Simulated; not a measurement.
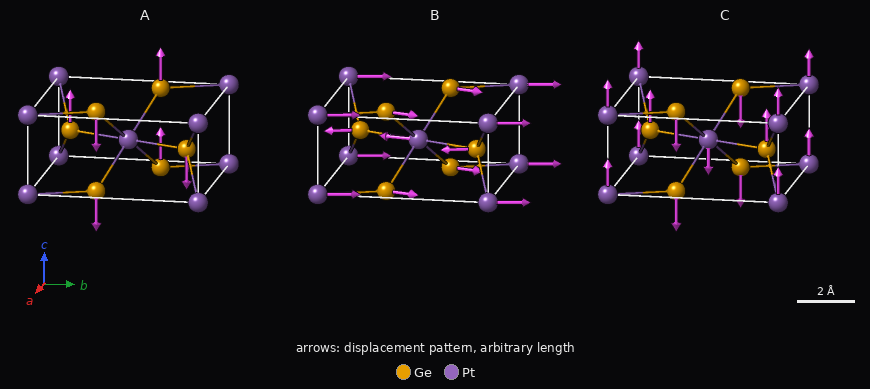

Modes of a crystal of Ge₂Pt, space group Pnnm (No. 58), at the zone centre. The pink arrows are the displacements of the atoms (eigenvector over the root of the mass), of arbitrary overall length and sign. Style: ball-and-stick. Shown: the cell of the calculation, slightly off an axis.

Method: DFT LDA, scalar-relativistic, plane waves, PAW.

The frequencies depend somewhat on the k-mesh and the smearing.

Which are infrared-active and which Raman-active?

A is B₃g, Raman-active by symmetry (108 cm⁻¹). B is B₃u, infrared-active by symmetry (106 cm⁻¹). C is A_u, silent by symmetry (neither infrared- nor Raman-active) (77 cm⁻¹). The crystal has a centre of inversion, so no mode is both. In a metal the free carriers screen the infrared response.

Timing: the LDA phonon run behind this took 6.7 min of wall time on 2 threads of Arm Neoverse V1, with a peak memory of 2.5 GiB. The host was shared, and the program was a development build.
